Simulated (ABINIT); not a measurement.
## Ta2N: optical-spectrum calculation (part 1 of 2)

The run: optical-spectrum calculation of Ta2N (P-3m1, 3 atoms in the cell). Method and program: Kohn-Sham DFT of a periodic cell, PBE, PseudoDojo NC SR PBE v0.4.1 standard, no spin polarisation (ABINIT 10.8.3).

The structure derives from a Materials Project entry.

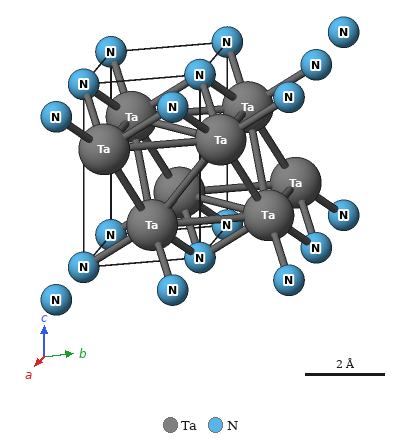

The structure as given in the input (ball-and-stick view of the cell of the calculation, repeated 2 × 2 × 1, seen slightly off an axis). An atom can appear more than once, as a periodic image. Near neighbours in the periodic cell (some may lie outside the picture): Ta has 3 N at 2.18 Å and 12 Ta at 2.99 to 3.11 Å; N has 6 Ta at 2.18 Å.

## Results in brief

```csv
quantity,value
outcome,converged
space group (tolerance 0.01 Å),P-3m1 (164)
electrons treated,31
free energy,−3827.8352 eV
Fermi energy,14.622 eV
pressure,−1.72 GPa
largest force (length of the vector),0.078 eV/Å
hardware,"1 thread of Arm Neoverse V2, 24 GiB of memory available, shared host"
```

## Remarks

Points of doubt noted for this run: no intraband term. Spin–orbit coupling is left out, which matters for Ta. The cell holds an odd number of electrons but the run has no spin polarisation.

## Input file
```
# Datasets
ndtset 3

# Pseudopotentials
pp_dirpath "./"
pseudos "Ta.upf, N.upf"

# Structure
acell 3.112861506 3.1128615059 4.869841 Angstrom
rprim
     1.0000000000     0.0000000000     0.0000000000
    -0.5000000000     0.8660254038     0.0000000000
     0.0000000000     0.0000000000     1.0000000000
ntypat 2
znucl 73 7
natom 3
typat 1 1 2
xred
            1/3            2/3   0.2547110000
            2/3            1/3   0.7452890000
            0.0            0.0            0.0

# Plane-wave basis
ecut 952.398519 eV

# k points
ngkpt 12 12 8
nshiftk 1
shiftk 0.0 0.0 0.5
istwfk *1

# Exchange and correlation
ixc 11

# Bands and occupations
occopt 3
tsmear 0.05 eV

# SCF cycle
nstep 80

# Output
iomode 3
prteig 0
prtebands 0

# Dataset 1: ground state
nband1 20
tolvrs1 1.0e-12
prtden1 1
prtwf1 0
kptopt1 1

# Dataset 2: empty bands at fixed density
iscf2 -3
getden2 1
nband2 26
nbdbuf2 4
tolwfr2 1.0e-12
nstep2 120
prtden2 0
kptopt2 1

# Dataset 3: wave functions and velocity matrix elements in the full zone
optdriver3 8
wfk_task3 "wfk_optics_fullbz"
getwfk3 2
nband3 22
kptopt3 1
prtevk3 1
inclvkb3 2
```

## File optic.abi
```
&FILES
 ddkfile_1 = 'runo_DS3_1_EVK.nc',
 ddkfile_2 = 'runo_DS3_2_EVK.nc',
 ddkfile_3 = 'runo_DS3_3_EVK.nc',
 wfkfile = 'runo_DS3_WFK.nc'
/
&PARAMETERS
 broadening = 0.005512,
 domega = 0.002,
 maxomega = 0.8,
 scissor = 0.000000,
 tolerance = 0.002
/
&COMPUTATIONS
 num_lin_comp = 2,
 lin_comp = 11,33,
 num_nonlin_comp = 0
/
```

Launch command:
```bash
abinit run.abi > log 2>&1
optic optic.abi > optic.log 2>&1
```

## What the program printed
```
.Version 10.8.3 of ABINIT
 DATASET    1 : space group P-3 m 1 (#164); Bravais hP (primitive hexag.)
================================================================================
 Values of the parameters that define the memory need for DATASET  1.
     intxc =       0    ionmov =       0      iscf =       7    lmnmax =       8
     lnmax =       8     mgfft =      50  mpssoang =       4    mqgrid =    3001
     natom =       3  nloc_mem =       1    nspden =       1   nspinor =       1
    nsppol =       1      nsym =      12    n1xccc =    2501    ntypat =       2
    occopt =       3   xclevel =       2
       mpw =        2751          nfft =       51200          nkpt =         124
================================================================================
================================================================================

 DATASET    2 : space group P-3 m 1 (#164); Bravais hP (primitive hexag.)
================================================================================
 Values of the parameters that define the memory need for DATASET  2.
     intxc =       0    ionmov =       0      iscf =      -3    lmnmax =       8
     lnmax =       8     mgfft =      50  mpssoang =       4    mqgrid =    3001
     natom =       3  nloc_mem =       1    nspden =       1   nspinor =       1
    nsppol =       1      nsym =      12    n1xccc =    2501    ntypat =       2
    occopt =       3   xclevel =       2
       mpw =        2751          nfft =       51200          nkpt =         124
================================================================================
================================================================================

 DATASET    3 : space group P-3 m 1 (#164); Bravais hP (primitive hexag.)
================================================================================
 Values of the parameters that define the memory need for DATASET  3.
     intxc =       0    ionmov =       0      iscf =       7    lmnmax =       8
     lnmax =       8     mgfft =      50  mpssoang =       4    mqgrid =    3001
     natom =       3  nloc_mem =       1    nspden =       1   nspinor =       1
    nsppol =       1      nsym =      12    n1xccc =    2501    ntypat =       2
    occopt =       3   xclevel =       2
       mpw =        2751          nfft =       51200          nkpt =         124
================================================================================
================================================================================

--------------------------------------------------------------------------------
------------- Echo of variables that govern the present computation ------------
--------------------------------------------------------------------------------
 -outvars: echo values of preprocessed input variables --------
            acell      5.8824557142E+00  5.8824557140E+00  9.2026657667E+00 Bohr
              amu      1.80947900E+02  1.40067400E+01
             ecut      3.50000000E+01 Hartree
           getden1          0
           getden2          1
           getden3          0
           getwfk1          0
           getwfk2          0
           getwfk3          2
             iscf1          7
             iscf2         -3
             iscf3          7
              ixc          11
           jdtset        1    2    3
                       outvar_i_n : Printing only first  50 k-points.
         kptrlatt       12    0    0      0   12    0      0    0    8
          kptrlen      7.05894686E+01
            natom           3
            nband1         20
            nband2         26
            nband3         22
           nbdbuf1          0
           nbdbuf2          4
           nbdbuf3          0
           ndtset           3
            ngfft          32      32      50
             nkpt         124
            nstep1         80
            nstep2        120
            nstep3         80
             nsym          12
           ntypat           2
                       prtocc : prtvol=0, do not print more k-points.
                       prtocc : prtvol=0, do not print more k-points.
                       prtocc : prtvol=0, do not print more k-points.
           occopt           3
        optdriver1          0
        optdriver2          0
        optdriver3          8
           prtden1          1
           prtden2          0
           prtden3          1
        prtebands           0
           prteig           0
           prtevk1          0
           prtevk2          0
           prtevk3          1
            prtwf1          0
            prtwf2          1
            prtwf3          1
            rprim      1.0000000000E+00  0.0000000000E+00  0.0000000000E+00
                      -5.0000000000E-01  8.6602540380E-01  0.0000000000E+00
                       0.0000000000E+00  0.0000000000E+00  1.0000000000E+00
           shiftk      0.00000000E+00  0.00000000E+00  5.00000000E-01
          spgroup         164
           tolvrs1     1.00000000E-12
           tolvrs2     0.00000000E+00
           tolvrs3     0.00000000E+00
           tolwfr1     0.00000000E+00
           tolwfr2     1.00000000E-12
           tolwfr3     0.00000000E+00
           tsmear      1.83746611E-03 Hartree
            typat      1  1  2
         wfk_task1          0
         wfk_task2          0
         wfk_task3          7
                       outvars : Printing only first  50 k-points.
           xangst      3.3333253181E-11  1.7972114284E+00  1.2404020710E+00
                       1.5564307530E+00  8.9860571421E-01  3.6294389290E+00
                       0.0000000000E+00  0.0000000000E+00  0.0000000000E+00
            xcart      6.2990719398E-11  3.3962373901E+00  2.3440202001E+00
                       2.9412278571E+00  1.6981186950E+00  6.8586455666E+00
                       0.0000000000E+00  0.0000000000E+00  0.0000000000E+00
             xred      3.3333333333E-01  6.6666666667E-01  2.5471100000E-01
                       6.6666666667E-01  3.3333333333E-01  7.4528900000E-01
                       0.0000000000E+00  0.0000000000E+00  0.0000000000E+00
            znucl       73.00000    7.00000

================================================================================

 chkinp: Checking input parameters for consistency, jdtset=   1.

 chkinp: Checking input parameters for consistency, jdtset=   2.

 chkinp: Checking input parameters for consistency, jdtset=   3.

================================================================================
== DATASET  1 ==================================================================

--- !DatasetInfo
iteration_state: {dtset: 1, }
dimensions: {natom: 3, nkpt: 124, mband: 20, nsppol: 1, nspinor: 1, nspden: 1, mpw: 2751, }
cutoff_energies: {ecut:  35.0, pawecutdg:  -1.0, }
electrons: {nelect:   3.10000000E+01, charge:   0.00000000E+00, occopt:   3.00000000E+00, tsmear:   1.83746611E-03, }
meta: {optdriver: 0, ionmov: 0, optcell: 0, iscf: 7, paral_kgb: 0, }
...

 Exchange-correlation functional for the present dataset will be:
  GGA: Perdew-Burke-Ernzerhof functional - ixc=11
  J.P.Perdew, K.Burke, M.Ernzerhof, PRL 77, 3865 (1996)

 Real(R)+Recip(G) space primitive vectors, cartesian coordinates (Bohr,Bohr^-1):
 R(1)=  5.8824557  0.0000000  0.0000000  G(1)=  0.1699970  0.0981478  0.0000000
 R(2)= -2.9412279  5.0943561  0.0000000  G(2)=  0.0000000  0.1962957  0.0000000
 R(3)=  0.0000000  0.0000000  9.2026658  G(3)=  0.0000000  0.0000000  0.1086642
 Unit cell volume ucvol=  2.7577927E+02 bohr^3
 Angles (23,13,12)=  9.00000000E+01  9.00000000E+01  1.20000000E+02 degrees

 getcut: wavevector=  0.0000  0.0000  0.0000  ngfft=  32  32  50
         ecut(hartree)=     35.000   => boxcut(ratio)=   2.04013

--- Pseudopotential description ------------------------------------------------
- pspini: atom type   1  psp file is ./Ta.upf
  73.00000  13.00000  171031                  znucl, zion, pspdat
12 -101130 3 -1 1450                          pspcod,pspxc,lmax,lloc,mmax
     nproj     2     2     2     2

- pspini: atom type   2  psp file is ./N.upf
   7.00000   5.00000  171031                  znucl, zion, pspdat
12 -101130 1 -1 1058                          pspcod,pspxc,lmax,lloc,mmax
     nproj     2     2     0     0

   1.50604425E+03                                ecore*ucvol(ha*bohr**3)
--------------------------------------------------------------------------------

================================================================================

--- !BeginCycle
iteration_state: {dtset: 1, }
solver: {iscf: 7, nstep: 80, nline: 4, wfoptalg: 0, }
tolerances: {tolvrs: 1.00E-12, }
...

     iter   Etot(hartree)      deltaE(h)  residm     vres2
 ETOT  1  -140.47503304845    -1.405E+02 1.191E-01 5.603E+02
 ETOT  2  -140.36956593914     1.055E-01 5.215E-02 1.442E+03
 ETOT  3  -140.66818332649    -2.986E-01 8.161E-03 1.111E+01
 ETOT  4  -140.67033151310    -2.148E-03 9.921E-03 7.798E-02
 ETOT  5  -140.67032581051     5.703E-06 3.117E-03 8.849E-02
 ETOT  6  -140.67035019714    -2.439E-05 4.226E-03 2.280E-03
 ETOT  7  -140.67035058808    -3.909E-07 1.463E-03 1.516E-05
 ETOT  8  -140.67035059489    -6.813E-09 2.123E-03 2.537E-07
 ETOT  9  -140.67035059544    -5.488E-10 9.479E-04 1.296E-08
 ETOT 10  -140.67035059554    -1.022E-10 1.741E-03 8.087E-11
 ETOT 11  -140.67035059556    -2.305E-11 5.127E-04 3.974E-11
 ETOT 12  -140.67035059557    -6.168E-12 8.011E-04 2.090E-12
 ETOT 13  -140.67035059557    -7.105E-13 2.750E-04 1.671E-13

 At SCF step   13       vres2   =  1.67E-13 < tolvrs=  1.00E-12 =>converged.

 Cartesian components of stress tensor (hartree/bohr^3)
  sigma(1 1)=  7.46575268E-05  sigma(3 2)=  0.00000000E+00
  sigma(2 2)=  7.46575274E-05  sigma(3 1)=  0.00000000E+00
  sigma(3 3)=  2.65549716E-05  sigma(2 1)= -3.68661717E-13
```
